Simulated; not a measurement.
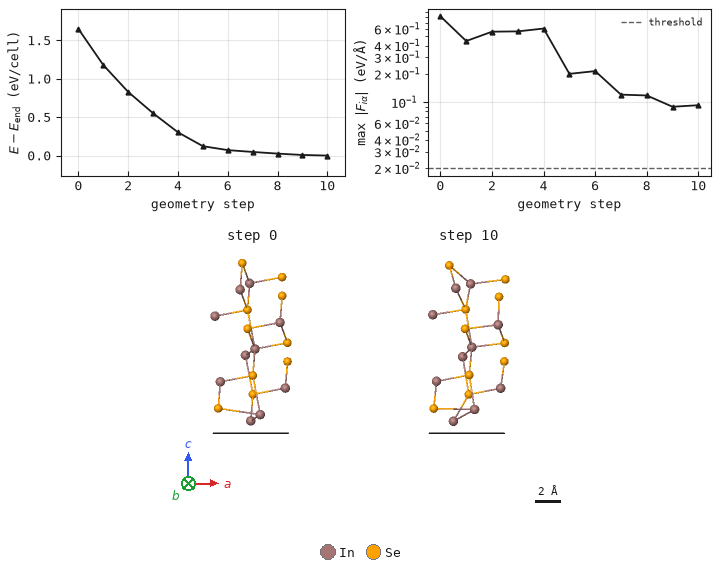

First and last geometry of a relaxation of a slab of composition InSe (cut from the C2/m phase), with the history of the run. Style: ball-and-stick. Shown: the cell of the calculation, outlined in the plane, without the vacuum (origin shifted), along the b axis.

Case: (1 1 1) slab, atoms relaxed. The slab is the (1 1 1) face of InSe.

These are results of DFT PBE+D3(BJ), scalar-relativistic, plane waves, PAW, not measurements. Set-up: plane-wave cutoff 420 eV; k-point mesh 6 × 6 × 1; occupations gaussian; smearing width 0.05 eV; no spin polarisation; dipole correction; atoms relaxed in a fixed cell; force threshold 0.02 eV/Å; at most 60 steps.

Read the history and describe the run.

The run was cut off at its time limit before it had confirmed the relaxation, so the last structure need not be the relaxed one. After 10 geometry steps the energy has fallen by 1.649 eV per cell of the calculation. Largest force component: 0.82 eV/Å at the start, 0.093 eV/Å at the end. The largest move relative to the layer's centre is that of an In atom, 1.11 Å within the plane. By element the largest moves are In 1.11 Å, Se 0.84 Å. The lattice vectors keep their values. Some distances before and after: Se–Se 3.609 → 2.439 Å, In–Se 3.978 → 3.452 Å, In–Se 3.488 → 2.989 Å, In–In 2.805 → 3.141 Å. Bond angles that change, for instance: In–In–Se 139.6° → 108.4°, Se–In–Se 91.7° → 121.0°, In–In–Se 113.5° → 84.4°.

The PBE+D3(BJ) relaxation behind this (20 atoms in its input) was stopped at its time limit after 76 min of wall time on 2 threads of Intel Xeon Platinum 8259CL (Skylake/Cascade Lake), with a peak memory of 3.9 GiB. Launch command: `dft run input.yaml --threads 2 --pin off --max-ram 5120MiB --backend cpu --events-out ev --progress --plain --runs-dir out`. The host was shared, so the time is rough. The program was a development build.
